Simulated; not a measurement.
```xyz
28
Lattice="8.0601 0.0000 0.0000 -4.0301 6.9803 0.0000 0.0000 0.0000 25.6817" Properties=species:S:1:pos:R:3 pbc="T T T"
Ge    4.0301    2.3267    9.5300
Ge    2.0151    5.8169    9.5300
Ge    0.0000    2.3267    9.5300
Ge   -2.0150    5.8169    9.5300
Ge    2.0150    3.4901   10.3525
Ge    4.0301    0.0000   10.3525
Ge   -2.0150    3.4901   10.3525
Ge    0.0000    0.0000   10.3525
Ge   -2.0152    3.4920   12.8023
Ge    8.0546    0.0028   12.7956
Ge    2.0151    3.4892   12.8051
Ge   -0.0015    6.9785   12.8018
Ge    4.0305    4.6593   13.5838
Ge    6.0414    1.1652   13.5897
Ge    0.0003    4.6528   13.5923
Ge    2.0104    1.1585   13.5836
H     4.0306    2.3262    7.9757
H     2.0124    5.8130    7.9757
H     0.0010    2.3304    7.9757
H    -2.0158    5.8172    7.9757
H     4.0391    4.6850   15.1370
H     6.0467    1.1618   15.1453
H    -0.0014    4.6543   15.1476
H     1.9938    1.1378   15.1368
F     3.4721    1.4199   17.8503
N     3.6462    2.5653   17.0657
F     2.4115    3.2101   17.2234
F     4.4787    3.3426   17.8747
```

All numbers below come from an electronic-structure code, DFT PBE+D3(BJ), scalar-relativistic, plane waves, PAW.

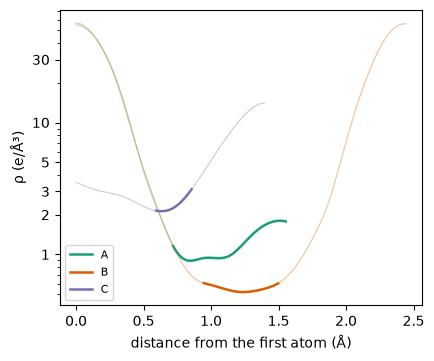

Ge16H8NF3 (slab). Valence electron density along straight lines between neighbouring atoms. Thin, pale parts lie inside the atomic spheres.

In a PAW calculation such maps are meaningful between the atoms, not at the nuclei.

Question: Which curve belongs to which contact (Ge–Ge, Ge–H and N–F)? The first atom named is at distance zero.

Answer: Curve A: Ge–H (1.55 Å): the density is about 0.96 e/Å³ at the midpoint. Curve B: Ge–Ge (2.44 Å): ρ at the midpoint is about 0.52 e/Å³. Curve C: N–F (1.40 Å): ρ at the midpoint is about 2.2 e/Å³.

Run time: the PBE+D3(BJ) single point behind this (28 atoms in its input) needed 53 s on 4 threads of Arm Neoverse V1, with a peak memory of 4.3 GiB. The command was `dft run input.yaml --threads 4 --pin off --max-ram 10240MiB --backend cpu --events-out ev --progress --plain --runs-dir out`. The host was shared, and the program was a development build.
